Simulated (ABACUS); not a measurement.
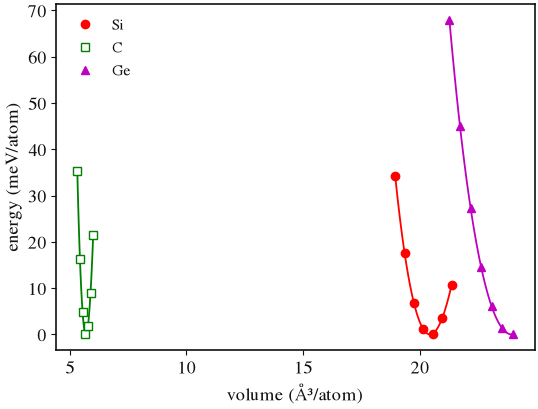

**Figure.** Energy against volume, with one curve for each element, for C, Ge and Si (all in space group Fd-3m (No. 227)).

Settings that differ: Si: density cutoff 1960 eV, wave cutoff 490 eV, k mesh 8×8×8; C: density cutoff 4460 eV, wave cutoff 1120 eV, k mesh 13×13×13; Ge: density cutoff 4300 eV, wave cutoff 1070 eV, k mesh 8×8×8.

The fitted equilibrium volumes, smallest first, are C 5.699, Si 20.448, Ge 23.957 Å³/atom. The fitted bulk moduli, smallest first, are Ge 57.7, Si 88.4, C 432.5 GPa.

Computed with ABACUS 3.10.1: DFT in plane waves or numerical atomic orbitals with pseudopotentials, no spin polarisation; energies at scaled volumes of the given cell, shape and fractions fixed, counted from the fit's minimum, third-order Birch-Murnaghan fit. Level: PBE.

occupations Fermi–Dirac; smearing width 0.05 eV; potentials PseudoDojo NC SR 0.4.1 PBE standard.

Keep in mind: the fit and the printed pressures may not fully agree, or the minimum may lie near the end of the range (Ge).

Run times: 24 timed runs behind this (PBE equation of state; inputs of 2 atoms) took 2.5 s to 1.8 min of wall time each (median 5.5 s), on 4 MPI ranks of Intel Xeon Platinum 8259CL (Skylake/Cascade Lake) or Intel Xeon Platinum 8375C (Ice Lake). Launch command: `OMP_NUM_THREADS=1 mpirun -np 4 abacus > log`. The hosts were shared with other jobs.
